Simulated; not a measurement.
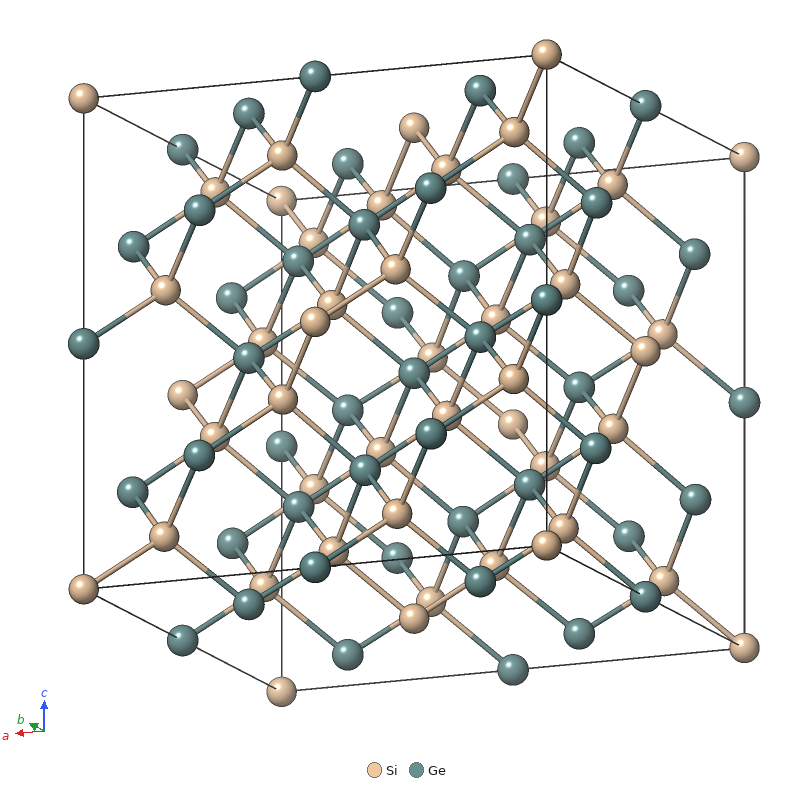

Crystal structure, ball-and-stick style, seen from a general direction. The parallelepiped is the conventional unit cell. Cell: a = 11.196 Å, b = 11.196 Å, c = 11.196 Å, α = 90.00°, β = 90.00°, γ = 90.00°.

Caption:

- The solid is Si9Ge7.
- The atoms follow space group F-43m (No. 216); the Bravais lattice is face-centred cubic.
- One cell contains 36 Si, 28 Ge, 64 atoms in all.
- Ge bonds to four Si in a tetrahedral arrangement at about 2.4 Å. Si takes three kinds of site: 16e with three Ge and one Si in a tetrahedral arrangement (about 2.5 Å to Ge, 2.4 Å to Si); 16e with four Ge in a tetrahedral arrangement at about 2.4 Å; 4a with four Si in a tetrahedral arrangement at about 2.4 Å.
- The bonds build a three-dimensional framework.

The initial geometry was a structure listed in the Materials Project, repeated into a supercell with a point defect put in. The atoms were relaxed in a fixed cell with DFT PBE, scalar-relativistic, plane waves, PAW.

The PBE relaxation behind this (16 atoms in its input) took 4.7 s of wall time on 4 threads of Arm Neoverse V1, with a peak memory of 0.57 GiB. The host was shared, so the time is rough. The program was a development build.
